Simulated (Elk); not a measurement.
The coordinates of a crystal:

```cif
data_structure
_symmetry_space_group_name_H-M 'F m -3 m'
_symmetry_Int_Tables_number 225
_cell_length_a 5.8983
_cell_length_b 5.8983
_cell_length_c 5.8983
_cell_angle_alpha 90.000
_cell_angle_beta 90.000
_cell_angle_gamma 90.000
_cell_volume 205.21
loop_
_atom_site_label
_atom_site_type_symbol
_atom_site_symmetry_multiplicity
_atom_site_Wyckoff_symbol
_atom_site_fract_x
_atom_site_fract_y
_atom_site_fract_z
_atom_site_occupancy
Al1 Al 8 c 0.25000 0.75000 0.75000 1
Pt1 Pt 4 a 0.00000 0.00000 0.00000 1
```

Work out the structure from the coordinates.

It has the composition Al2Pt. The structure has Fm-3m (No. 225) symmetry and a face-centred cubic lattice. The prototype is fluorite (CaF₂ type). The cell has 12 atoms, namely 8 Al, 4 Pt. Each Al has four Pt in a tetrahedral arrangement at 2.55 Å. Pt bonds to eight Al in a cubic arrangement at 2.55 Å. The bonds build a three-dimensional framework.

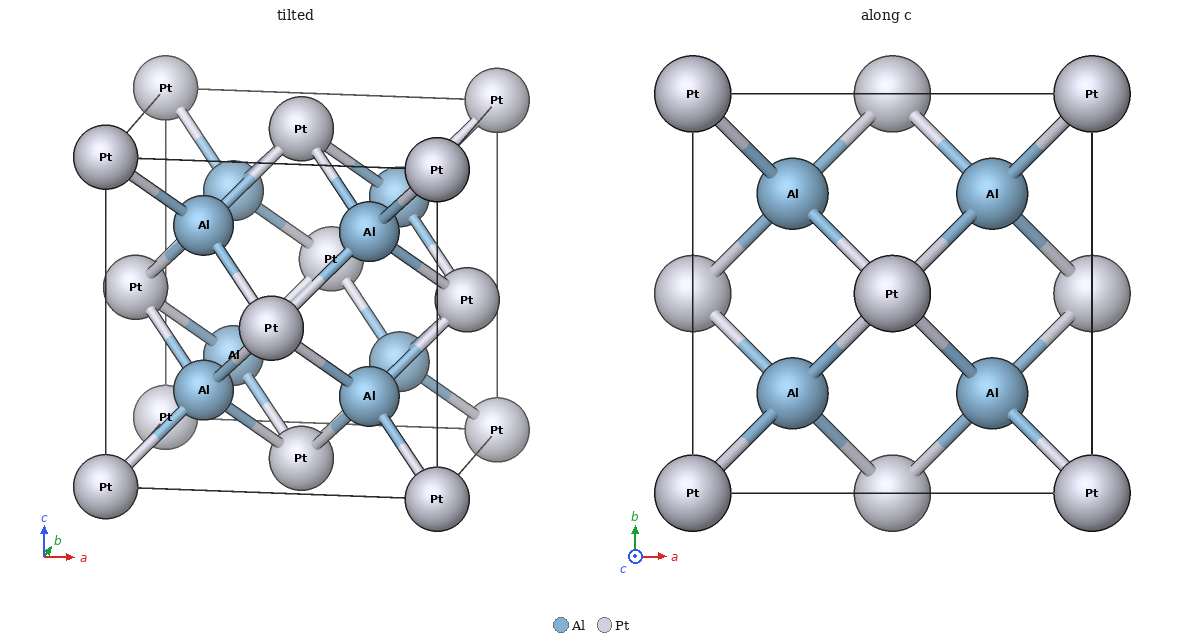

The crystal in a ball-and-stick representation, seen slightly off an axis and along the c axis. Atoms at the boundary of the conventional unit cell (the box) are drawn once for each face, edge or corner they touch.

It derives from a structure listed in the Materials Project. Earlier steps of the study may have refined or changed the cell and positions. A calculation with Elk used it as input.

Timing: the Elk run behind this (3 atoms in its input) took 9.6 min (wall time) on one thread of Intel Xeon 6975P-C (Granite Rapids). Launch command: `OMP_NUM_THREADS=1 elk`. The host was shared with other jobs.
